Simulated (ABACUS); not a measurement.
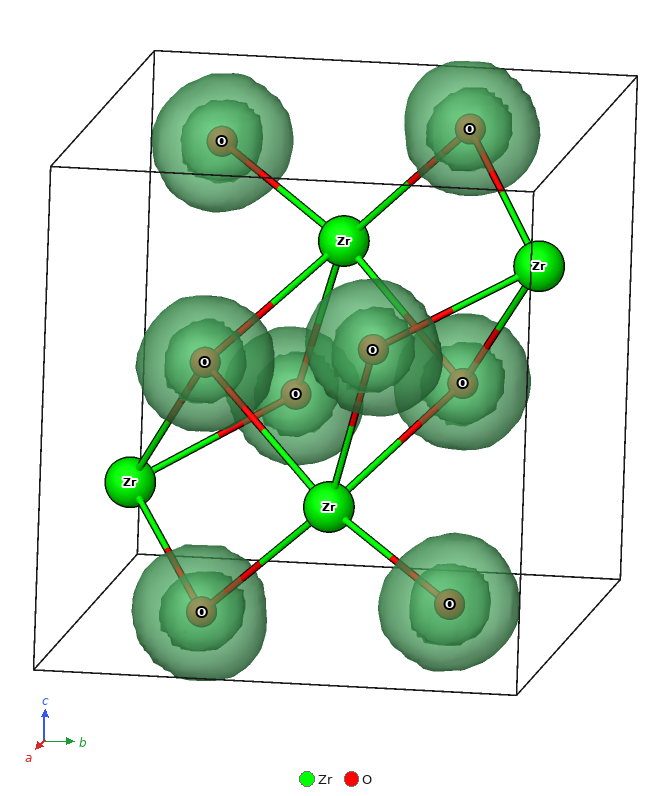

Figure. ZrO$_{2}$. Isosurface of the ELF at 0.8 (green), seen slightly off an axis. Core shells and regions of very low density are left out. Sticks mark near contacts.

Space group P1; changed on purpose from its base cell (atoms moved at random by about 0.05 A); not relaxed (largest force 1.3 eV/Å); computed pressure about 6 GPa in this cell.

All numbers below come from Kohn-Sham DFT of a periodic cell, PBE, PseudoDojo NC SR 0.4.1 PBE standard (ABACUS 3.10.1).

In a pseudopotential calculation such maps are meaningful between the atoms, not at the nuclei.

Question: What do the ELF domains correspond to?

Answer: The ELF exceeds this value in eight regions wrapped around O (the valence shell of each), counted in one cell of 12 atoms. Any copies at cell faces, edges or corners count once.

Values along the shortest contacts:
Zr–O (2.01 Å): the ELF peaks at about 0.85 in the valence shell of O, 0.6 Å from its nucleus, and drops to about 0.25 between the two atoms; no localised pair shows between them. Zr–O (2.05 Å): the ELF peaks at about 0.85 in the valence shell of O, 0.6 Å from its nucleus, and drops to about 0.20 between the two atoms (no localised pair shows between them).

Question: Does the calculation give a band gap?

Answer: It is gapped, with a Kohn–Sham gap of 3.8 eV on the k-point mesh (the band edges may lie off the mesh, which would make the gap smaller).

Time and hardware: the PBE single point behind this (12 atoms in its input) took 2.9 min of wall time on 4 MPI ranks of AMD EPYC 9R45 (Zen 5). The command was `OMP_NUM_THREADS=1 mpirun -np 4 abacus > log`. The host was shared with other jobs.
